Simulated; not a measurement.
System: ZnS, space group P6_3mc (No. 186).

Input file:
```
crystal:
  lattice:
    - [3.7821397529, 0.0, 0.0]
    - [-1.8910698764, 3.2754291066, 0.0]
    - [0.0, 0.0, 6.2075689763]
  atoms:
    - { symbol: Zn, position: [0.3333333333, 0.6666666667, 0.005411968] }
    - { symbol: Zn, position: [0.6666666667, 0.3333333333, 0.505411968] }
    - { symbol: S, position: [0.3333333333, 0.6666666667, 0.379588032] }
    - { symbol: S, position: [0.6666666667, 0.3333333333, 0.879588032] }
kpoints:
  mp_grid: { grid: [6, 6, 4] }
hamiltonian:
  xc: pbesol
scf:
  occupations: { method: fixed }
phonons:
  method: dfpt
  dielectric: true
  qpoints: [[0, 0, 0]]
  rigid_motions: translations
```

Command:
```bash
dft run input.yaml --threads 2 --pin off --max-ram 2211MiB --backend cpu --events-out ev --progress --plain --runs-dir out
```

Computed with an electronic-structure code: perturbation theory at the zone centre of a relaxed insulator, optical modes (intensities summed over a level), dielectric tensors and Born charges, a negative frequency is imaginary, spin-unpolarised plane waves. Level: PBEsol.

- periodic directions: 3
- potentials: PAW
- wave cutoff: 420 eV
- k mesh: 6×6×4

Describe the result: the infrared spectrum of the zone-centre phonons.

The strongest infrared line is at 281.5 cm⁻¹, followed by 276.8 (56 % of it).

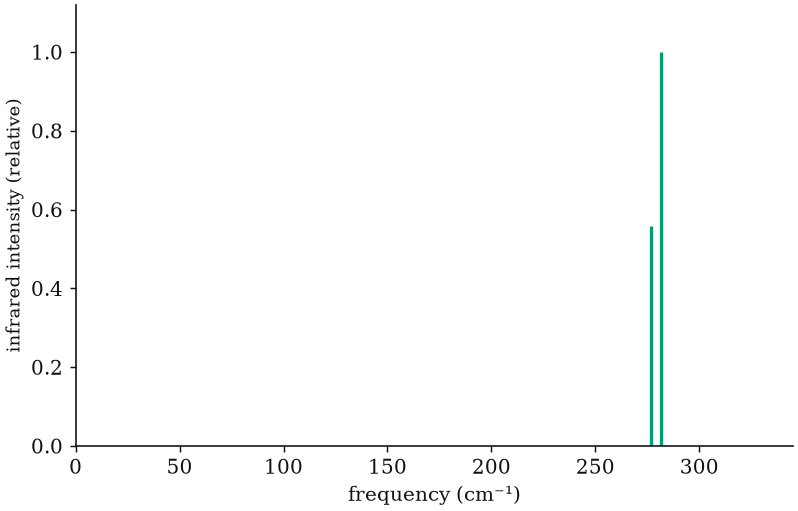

The spectrum is scaled to its strongest line. These are zero-field (TO) frequencies; inactive modes don't show.

Caveats: response not fully shown to be converged on the k mesh.

Run time: the PBEsol phonon run behind this needed 49 s on 2 threads (processor not recorded). The program was a development build.
